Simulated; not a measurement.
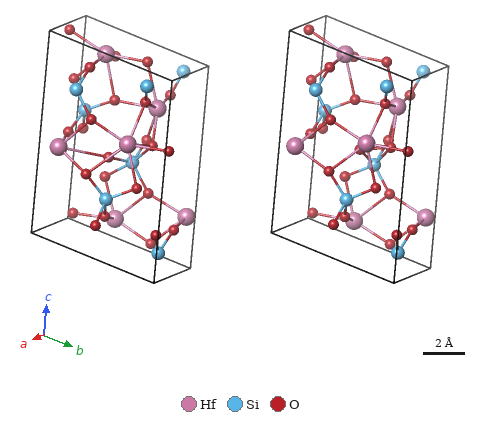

Two geometries of a defect cell of composition Hf6Si6O25 (cell charge −2), drawn at one scale. One is the start of a relaxation, the other its converged end. Style: ball-and-stick. Shown: the cell of the calculation (origin shifted), slightly off an axis.

Level of theory: DFT PBE, scalar-relativistic, plane waves, PAW. (plane-wave cutoff 420 eV; k-point mesh 2 × 2 × 2; occupations gaussian; smearing width 0.02 eV; no spin polarisation; atoms relaxed in a fixed cell; force threshold 0.03 eV/Å; at most 40 steps)

Which one is relaxed?

The left one is the relaxed one. Atoms near the defect were shaken at random by about 0.05 Å in each direction, so part of the fall in energy undoes that. The energy falls by 6.350 eV per cell of the calculation in 8 geometry steps. The largest force component goes from 6.4 to 0.018 eV/Å. The largest move is that of an O atom, 0.70 Å along [1 −3 −2]. Largest moves by element: O 0.70 Å, Si 0.38 Å, Hf 0.25 Å. The cell stays as it was. Among the contacts that change: Hf–O 3.400 → 2.670 Å, O–O 1.530 → 2.217 Å, Hf–O 2.124 → 2.463 Å, O–Si 1.977 → 1.775 Å. New near contacts form, among them: Hf–O (3.40 → 2.67 Å). Bond angles that change, for instance: Hf–O–Si 141.6° → 109.9°, O–Si–O 105.5° → 130.6°, O–Si–O 143.2° → 164.4°. The run took 100 s on 8 threads of Arm Neoverse V1 (shared host), peak memory 2.8 GiB.

Limits of the set-up: the periodic images lie only 6.6 Å apart, so the values are limited by the cell's size; the cell is charged, on a uniform background, and energies carry no finite-size correction.
